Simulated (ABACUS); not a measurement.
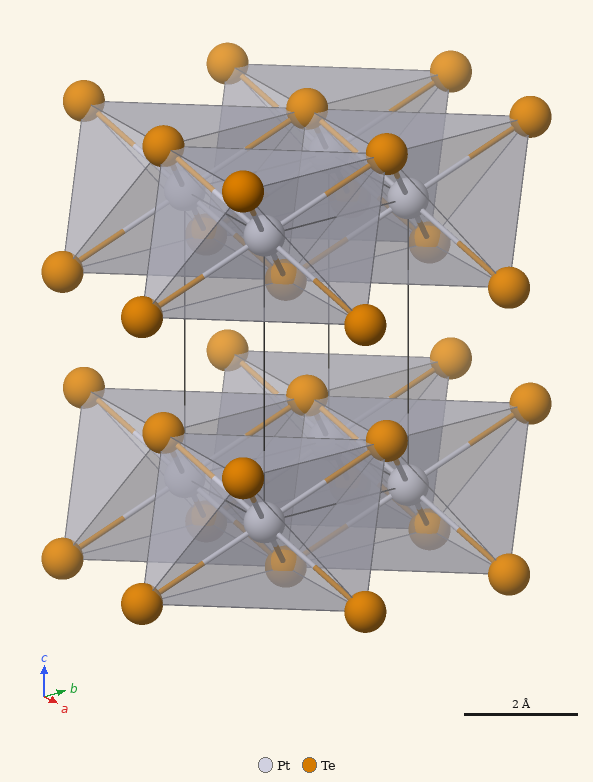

The input geometry (polyhedral view of the cell of the calculation, seen slightly off an axis; polyhedra are completed across the faces of the cell). An atom can appear more than once, as a periodic image.

## Single-point calculation at one volume of an equation of state of PtTe₂ (part 1 of 2)

System: PtTe₂ (P-3m1, 3 atoms in the cell).
Method: Kohn-Sham DFT of a periodic cell, PBEsol, PseudoDojo NC SR 0.4.1 PBEsol standard, no spin polarisation (ABACUS 3.10.1).

The structure derives from an entry of the Crystallography Open Database. It belongs to a series of runs on one base structure; here: volume scaled by 1.02.

Output
```
ABACUS v3.10.1

               Atomic-orbital Based Ab-initio Computation at UStc

 ------------------------------------------------------------------------------------

 READING GENERAL INFORMATION
                           global_out_dir = OUT.Te2Pt/
                           global_in_card = INPUT
                               pseudo_dir = ./
                              orbital_dir =
                                    DSIZE = 4
                                    GSIZE = 1

 READING UNITCELL INFORMATION
                                    ntype = 2
                  lattice constant (Bohr) = 1.88973
              lattice constant (Angstrom) = 1

 READING ATOM TYPE 1
                               atom label = Pt
                      L=0, number of zeta = 1
                      L=1, number of zeta = 1
                      L=2, number of zeta = 1
             number of atom for this type = 1

 READING ATOM TYPE 2
                               atom label = Te
                      L=0, number of zeta = 1
                      L=1, number of zeta = 1
                      L=2, number of zeta = 1
             number of atom for this type = 2

                        TOTAL ATOM NUMBER = 3
DIRECT COORDINATES
    atom                   x                   y                   z     mag                  vx                  vy                  vz
taud_Pt1            0.0000000000        0.0000000000        0.0000000000  0.0000        0.0000000000        0.0000000000        0.0000000000
taud_Te1            0.6666666667        0.3333333333        0.7500000000  0.0000        0.0000000000        0.0000000000        0.0000000000
taud_Te2            0.3333333333        0.6666666667        0.2500000000  0.0000        0.0000000000        0.0000000000        0.0000000000

                          Volume (Bohr^3) = 498.543
                             Volume (A^3) = 73.8764

 Lattice vectors: (Cartesian coordinate: in unit of a_0)
             +4.03656                  +0                  +0
             -2.01828            +3.49576                  +0
                   +0                  +0            +5.23544
 Reciprocal vectors: (Cartesian coordinate: in unit of 2 pi/a_0)
            +0.247736            +0.14303                  -0
                   -0           +0.286061                  -0
                   +0                  -0           +0.191006
 The esolver type has been set to : ksdft_pw

                PAO radial cut off (Bohr) = 7

 Read in pseudopotential file is Pt.upf
                     pseudopotential type = NC
          exchange-correlation functional = PBESOL
                 nonlocal core correction = 1
                        valence electrons = 18
                                     lmax = 3
                           number of zeta = 4
                     number of projectors = 8
                           L of projector = 0
                           L of projector = 0
                           L of projector = 1
                           L of projector = 1
                           L of projector = 2
                           L of projector = 2
                           L of projector = 3
                           L of projector = 3
                PAO radial cut off (Bohr) = 7

 Read in pseudopotential file is Te.upf
                     pseudopotential type = NC
          exchange-correlation functional = PBESOL
                 nonlocal core correction = 1
                        valence electrons = 16
                                     lmax = 2
                           number of zeta = 3
                     number of projectors = 6
                           L of projector = 0
                           L of projector = 0
                           L of projector = 1
                           L of projector = 1
                           L of projector = 2
                           L of projector = 2
     initial pseudo atomic orbital number = 28

 SETUP THE ELECTRONS NUMBER
            electron number of element Pt = 18
      total electron number of element Pt = 18
            electron number of element Te = 16
      total electron number of element Te = 32
            AUTOSET number of electrons:  = 50
                           occupied bands = 25
                                   NBANDS = 30
                                   NLOCAL = 27

%%%%%%%%%%%%%%%%%%%%%%%%%%%%%%%%%%%%%%%%%%%%%%%%%%%%%%%%%%%%%%%%%%%%%%%%%%%%%%%%%%%%%%%%%%%%%%%%%%%%%%%%%%
 Warning: the number of valence electrons in pseudopotential > 10 for Pt: [Xe] 4f14 5d9 6s1
 Warning: the number of valence electrons in pseudopotential > 6 for Te: [Kr] 4d10 5s2 5p4
 Pseudopotentials with additional electrons can yield (more) accurate outcomes, but may be less efficient.
 If you're confident that your chosen pseudopotential is appropriate, you can safely ignore this warning.
%%%%%%%%%%%%%%%%%%%%%%%%%%%%%%%%%%%%%%%%%%%%%%%%%%%%%%%%%%%%%%%%%%%%%%%%%%%%%%%%%%%%%%%%%%%%%%%%%%%%%%%%%%

 SETUP THE PLANE WAVE BASIS
 energy cutoff for charge/potential (unit:Ry) = 336
            fft grid for charge/potential = [ 45, 45, 60 ]
                        fft grid division = [ 1, 1, 1 ]
        big fft grid for charge/potential = [ 45, 45, 60 ]
                                     nbxx = 121500
                                     nrxx = 121500

 SETUP PLANE WAVES FOR CHARGE/POTENTIAL
                    number of plane waves = 51837
                         number of sticks = 1345

 PARALLEL PW FOR CHARGE/POTENTIAL
     PROC   COLUMNS(POT)             PW
        1           1345          51837
 --------------- sum -------------------
        1           1345          51837
                            number of |g| = 2340
                                  max |g| = 30.3866
                                  min |g| = 0

----------- Double Check Mixing Parameters Begin ------------
mixing_type: broyden
mixing_beta: 0.7
mixing_gg0: 1
mixing_gg0_min: 0.1
mixing_ndim: 8
----------- Double Check Mixing Parameters End ------------

 LATTICE VECTORS: (CARTESIAN COORDINATE: IN UNIT OF A0)
             +4.03656                  +0                  +0
             -2.01828            +3.49576                  +0
                   +0                  +0            +5.23544
                       right hand lattice = 1
                                   NORM_A = 4.03656
                                   NORM_B = 4.03656
                                   NORM_C = 5.23544
                           ALPHA (DEGREE) = 90
                           BETA  (DEGREE) = 90
                           GAMMA (DEGREE) = 120

 The lattice vectors have been changed (STRU_SIMPLE.cif)

(for optimal symmetric configuration:)
                             BRAVAIS TYPE = 4
                     BRAVAIS LATTICE NAME = 04. Hexagonal cell
                                    ibrav = 4
                                    IBRAV = 4
                                  BRAVAIS = HEXAGONAL CELL
                       LATTICE CONSTANT A = 4.03656
                                C/A RATIO = 1.29701
Original cell was already a primitive cell.
                        ROTATION MATRICES = 24
              PURE POINT GROUP OPERATIONS = 12
                   SPACE GROUP OPERATIONS = 12
                                       C2 = 3
                                       C3 = 2
                                       C4 = 0
                                       C6 = 0
                                       S1 = 3
                                       S3 = 0
                                       S4 = 0
                                       S6 = 2
                              POINT GROUP = D_3d
                                       C2 = 3
                                       C3 = 2
                                       C4 = 0
                                       C6 = 0
                                       S1 = 3
                                       S3 = 0
                                       S4 = 0
                                       S6 = 2
               POINT GROUP IN SPACE GROUP = D_3d

 SETUP K-POINTS
                                    nspin = 1
                   Input type of k points = Monkhorst-Pack(Gamma)
                                   nkstot = 320
                       right hand lattice = 1
(for reciprocal lattice: )
                             BRAVAIS TYPE = 4
                     BRAVAIS LATTICE NAME = 04. Hexagonal cell
                                    ibrav = 4
                       right hand lattice = 1
(for k-lattice: )
                             BRAVAIS TYPE = 4
                     BRAVAIS LATTICE NAME = 04. Hexagonal cell
                                    ibrav = 4
                       right hand lattice = 1
                        ROTATION MATRICES = 24
                               nkstot_ibz = 40
K-POINTS REDUCTION ACCORDING TO SYMMETRY
     IBZ    DIRECT_X    DIRECT_Y    DIRECT_Z  WEIGHT  ibz2bz
       1  0.00000000  0.00000000  0.00000000  0.0031       0
       2 -0.12500000  0.12500000  0.00000000  0.0187       1
       3 -0.25000000  0.25000000  0.00000000  0.0187       2
       4 -0.37500000  0.37500000  0.00000000  0.0187       3
       5  0.50000000  0.50000000  0.00000000  0.0094       4
       6 -0.12500000  0.25000000  0.00000000  0.0187       9
       7 -0.25000000  0.37500000  0.00000000  0.0375      10
       8  0.50000000  0.37500000  0.00000000  0.0375      11
       9  0.50000000  0.25000000  0.00000000  0.0187      18
      10  0.37500000  0.37500000  0.00000000  0.0187      19
      11  0.00000000  0.00000000  0.20000000  0.0063      64
      12 -0.12500000  0.12500000  0.20000000  0.0187      65
      13 -0.25000000  0.25000000  0.20000000  0.0187      66
      14 -0.37500000  0.37500000  0.20000000  0.0187      67
      15  0.50000000  0.50000000  0.20000000  0.0187      68
      16  0.37500000 -0.37500000  0.20000000  0.0187      69
      17  0.25000000 -0.25000000  0.20000000  0.0187      70
      18  0.12500000 -0.12500000  0.20000000  0.0187      71
      19 -0.12500000  0.25000000  0.20000000  0.0375      73
      20 -0.25000000  0.37500000  0.20000000  0.0375      74
      21  0.50000000  0.37500000  0.20000000  0.0375      75
      22  0.37500000  0.50000000  0.20000000  0.0375      76
      23  0.37500000 -0.25000000  0.20000000  0.0375      77
      24  0.50000000  0.25000000  0.20000000  0.0375      82
      25  0.37500000  0.37500000  0.20000000  0.0375      83
      26  0.00000000  0.00000000  0.40000000  0.0063     128
      27 -0.12500000  0.12500000  0.40000000  0.0187     129
      28 -0.25000000  0.25000000  0.40000000  0.0187     130
      29 -0.37500000  0.37500000  0.40000000  0.0187     131
      30  0.50000000  0.50000000  0.40000000  0.0187     132
[... 10 further k points ...]

                               nkstot now = 40
[... K-POINTS DIRECT COORDINATES: 40 rows ...]

           k-point number in this process = 10
       minimum distributed K point number = 10
[... stars of the k points ...]

[... K-POINTS CARTESIAN COORDINATES: 10 rows ...]

[... K-POINTS DIRECT COORDINATES: 10 rows ...]

 SETUP PLANE WAVES FOR WAVE FUNCTIONS
     energy cutoff for wavefunc (unit:Ry) = 84
              fft grid for wave functions = [ 45, 45, 60 ]
                    number of plane waves = 8347
                         number of sticks = 397

 PARALLEL PW FOR WAVE FUNCTIONS
     PROC   COLUMNS(POT)             PW
        1            397           8347
 --------------- sum -------------------
        1            397           8347

 SETUP NONLOCAL PSEUDOPOTENTIALS IN PLANE WAVE BASIS
 Pt non-local projectors:
 projector 1 L=0
 projector 2 L=0
 projector 3 L=1
 projector 4 L=1
 projector 5 L=2
 projector 6 L=2
 projector 7 L=3
 projector 8 L=3
 Te non-local projectors:
 projector 1 L=0
 projector 2 L=0
 projector 3 L=1
 projector 4 L=1
 projector 5 L=2
 projector 6 L=2
      TOTAL NUMBER OF NONLOCAL PROJECTORS = 68

 Init Non-Local PseudoPotential table :
 Init Non-Local-Pseudopotential done.

                                     npwx = 6504

 Make real space PAO into reciprocal space.
       max mesh points in Pseudopotential = 701
     dq(describe PAO in reciprocal space) = 0.01
                                    max q = 1104

 number of pseudo atomic orbitals for Pt is 4
WARNING: norm of atomic wavefunction # 3 of atomic type Pt is 0.999889, renormalized
WARNING: norm of atomic wavefunction # 4 of atomic type Pt is 0.997658, renormalized

 number of pseudo atomic orbitals for Te is 3
WARNING: norm of atomic wavefunction # 2 of atomic type Te is 0.999977, renormalized
WARNING: norm of atomic wavefunction # 3 of atomic type Te is 0.99875, renormalized

 -------------------------------------------
 SELF-CONSISTENT
 -------------------------------------------
                                 init_chg = atomic

 PW ALGORITHM --------------- ION=   1  ELEC=   1--------------------------------

 Notice: Threshold on eigenvalues was too large.
 hsover_error=0.5 > DRHO=0.163962
 Origin diag ethr = 0.01
 New diag ethr = 0.000327924

 Density error is 0.162679477598
                          Error Threshold = 0.000327923961455
----------------------------------------------------------
     Energy           Rydberg                 eV
----------------------------------------------------------
 E_KohnSham     -679.8433843008      -9249.7437740946
 E_Harris       -685.2415893989      -9323.1901224009
 E_Fermi        1.0487954122         14.2695936418
----------------------------------------------------------

 PW ALGORITHM --------------- ION=   1  ELEC=   2--------------------------------

 Density error is 0.351374649352
                          Error Threshold = 0.000325358955195
----------------------------------------------------------
     Energy           Rydberg                 eV
----------------------------------------------------------
 E_KohnSham     -679.8537377095      -9249.8846394467
 E_Harris       -672.9056196390      -9155.3506433109
 E_Fermi        0.9962385468         13.5545208031
----------------------------------------------------------

 PW ALGORITHM --------------- ION=   1  ELEC=   3--------------------------------

 Density error is 0.00325310483387
                          Error Threshold = 0.000325358955195
----------------------------------------------------------
     Energy           Rydberg                 eV
----------------------------------------------------------
 E_KohnSham     -679.9143971744      -9250.7099538070
 E_Harris       -680.4872597604      -9258.5041491476
 E_Fermi        1.0256831095         13.9551346321
----------------------------------------------------------
```

Command: `OMP_NUM_THREADS=1 mpirun -np 4 abacus > log`.
